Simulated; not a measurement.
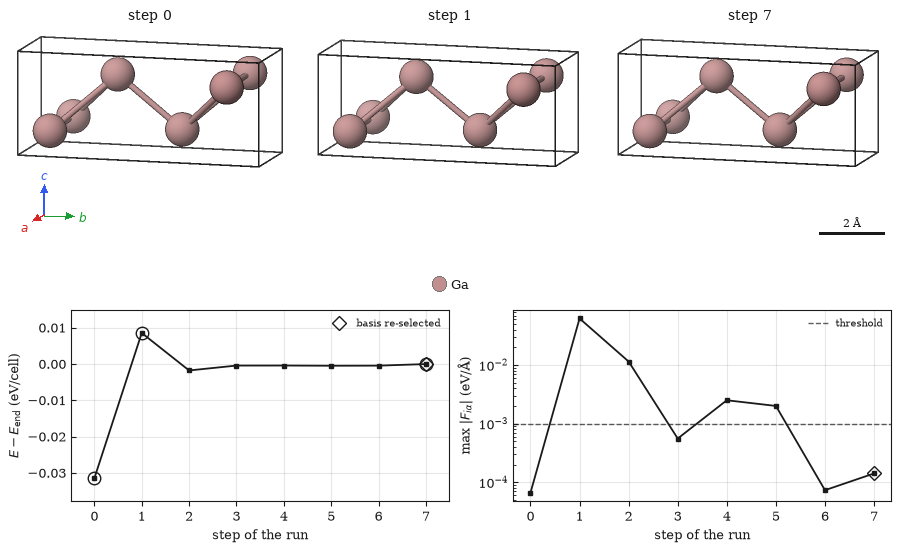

Frames of a relaxation of solid Ga (set up in Cmcm), marked on the history of the run. The picture is a ball-and-stick view of the conventional cell (2 times the calculation's cell), seen slightly off an axis. Lengths and directions refer to the drawn axes.

Case: relaxed at 5 GPa.

All numbers below come from an electronic-structure code, DFT LDA, scalar-relativistic, plane waves, PAW.

Input file:
```yaml
crystal:
  lattice:
    - [1.3501914553, -3.906978313, 0.0]
    - [1.3501914553, 3.906978313, 0.0]
    - [0.0, 0.0, 3.286967709]
  atoms:
    - { symbol: Ga, position: [0.8663570317, 0.1336429683, 0.25] }
    - { symbol: Ga, position: [0.1336429683, 0.8663570317, 0.75] }
basis:
  ecutwfc: 420
kpoints:
  mp_grid: { grid: [16, 16, 14] }
hamiltonian:
  xc: lda
scf:
  occupations: { method: fermi_dirac, width: 0.15 }
output:
  forces: true
  stress: true
  eigenvalues: true
relax:
  adjacent_minimum: "off"
  f_tol: 0.001
  max_steps: 60
  cell: { stress_tol: 0.02, p_target: 5.0 }
```

Command:
```bash
dft run input.yaml --threads 1 --pin off --max-ram 3072MiB --backend cpu --events-out ev --progress --plain --runs-dir out
```

**What happens along the run?**

The atoms keep their places relative to the cell (all moves are under 0.005 Å). The volume changes by −6.2 %, with a 2.700 → 2.643 Å (−2.1 %), b 7.814 → 7.681 Å (−1.7 %), c 3.287 → 3.204 Å (−2.5 %). Among the contacts that change: Ga1–Ga1 2.700 → 2.643 Å, Ga1–Ga2 2.658 → 2.601 Å, Ga1–Ga2 (another image) 2.798 → 2.743 Å. The space group stays Cmcm (No. 63). The energy rises by 31.4 meV per cell of the calculation in 6 accepted moves (7 points after the start). With the target pressure of 5 GPa, the enthalpy E + pV changes by −35.7 meV per cell of the calculation. The pressure goes from 0.00 to 5.00 GPa. The SCF was repeated once at an unchanged geometry on a basis and grid sized afresh for the cell, which shifted the energy by 0.4 meV per cell of the calculation at most. Cost: 2.7 min on 1 thread of Arm Neoverse V1, on a shared host, peak memory 0.6 GiB. Energy changes below include the shifts from bases selected anew. From step 0 to 1: volume −6.9 %, energy +40.0 meV per cell of the calculation. From step 1 to 7: volume +0.8 %, energy −8.6 meV per cell of the calculation.

| step | E − E(0), meV/atom | largest force component, eV/Å | pressure, GPa | volume, Å³/atom | note |
| --- | --- | --- | --- | --- | --- |
| 0 | 0.00 | 0.0001 | 0.00 | 17.339 |  |
| 1 | 20.00 | 0.0623 | 5.70 | 16.140 |  |
| 2 | 14.84 | 0.0115 | 4.87 | 16.287 |  |
| 3 | 15.51 | 0.0006 | 5.01 | 16.264 |  |
| 4 | 15.52 | 0.0025 | 5.00 | 16.264 |  |
| 5 | 15.49 | 0.0020 | 5.00 | 16.265 |  |
| 6 | 15.50 | 0.0001 | 5.00 | 16.264 |  |
| 7 | 15.72 | 0.0001 | 5.00 | 16.264 | same geometry, new basis |
